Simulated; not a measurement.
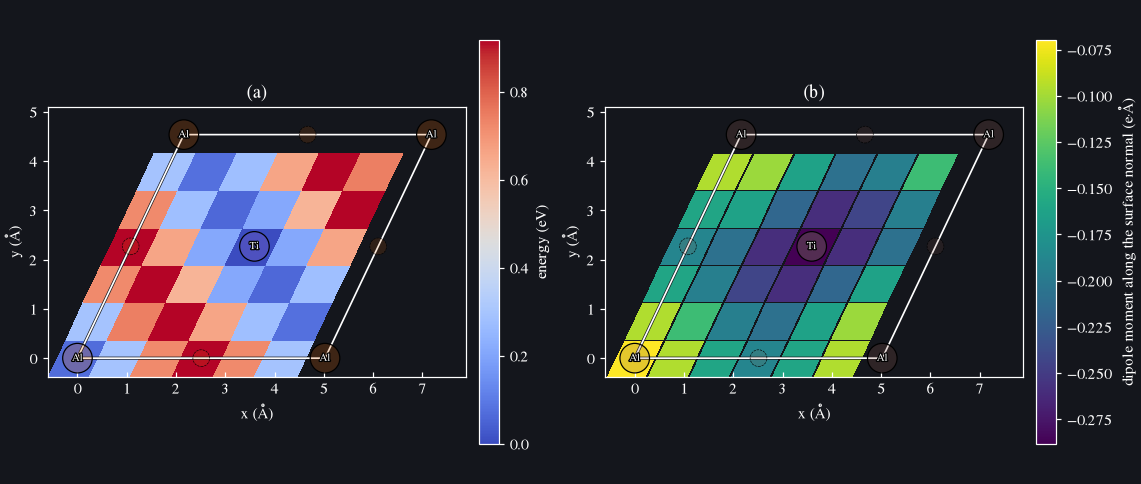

H on a TiAl₃(110) slab cut from the I4/mmm phase, its upper half relaxed before the scan (8 atoms of substrate and one adsorbate in a 1 × 1 cell). H is moved over the surface cell at a fixed height above a rigid substrate; the origin of the map has the adsorbate above Al8; the height is held at 2.20 Å. Places are given modulo a cell vector. The map is drawn in real space over the plane of the surface. The scan uses a 6 × 6 grid; 13 points were computed and 23 follow by symmetry. Energies are in eV, from the lowest grid point. The runs have no spin polarisation, so an open-shell adsorbate far from the surface lies too high. With one adsorbate in each 1 × 1 cell, its nearest image is 5.0 Å away, so neighbouring adsorbates interact. At a fixed height the lowest place need not be the adsorption site. Theory: DFT PBE+D3(BJ), scalar-relativistic, plane waves, PAW. Settings: cutoff 420 eV, k-mesh 6×6×1, gaussian smearing 0.1 eV, no spin polarisation.

Panel (a) is the energy; panel (b) is the computed dipole moment along the surface normal, in e·Å.

In the figure: one coloured cell a grid point, labelled circles for the atoms of the top layer and small ones for the second layer, the outline of one cell of the plane.

Q: How does the dipole moment along the surface normal vary over the map, and what is it at the lowest grid point?

A: It runs from −0.29 e·Å at the top site over a surface Ti atom, (3/6, 3/6) of the cell vectors to −0.07 e·Å at the top site over a surface Al atom, (0/6, 0/6) of the cell vectors. At the lowest grid point, the top site over a surface Ti atom, (3/6, 3/6) of the cell vectors, it is −0.29 e·Å.

PAW datasets: the set soft_1.

Timing: the run behind this (9 atoms in its input) took 6.6 min on one thread of Arm Neoverse V2. The command was `dft run input.yaml --threads 1 --pin off --max-ram 3072MiB --backend cpu --events-out ev --progress --plain --runs-dir out`. The host was shared, and the program was a development build.
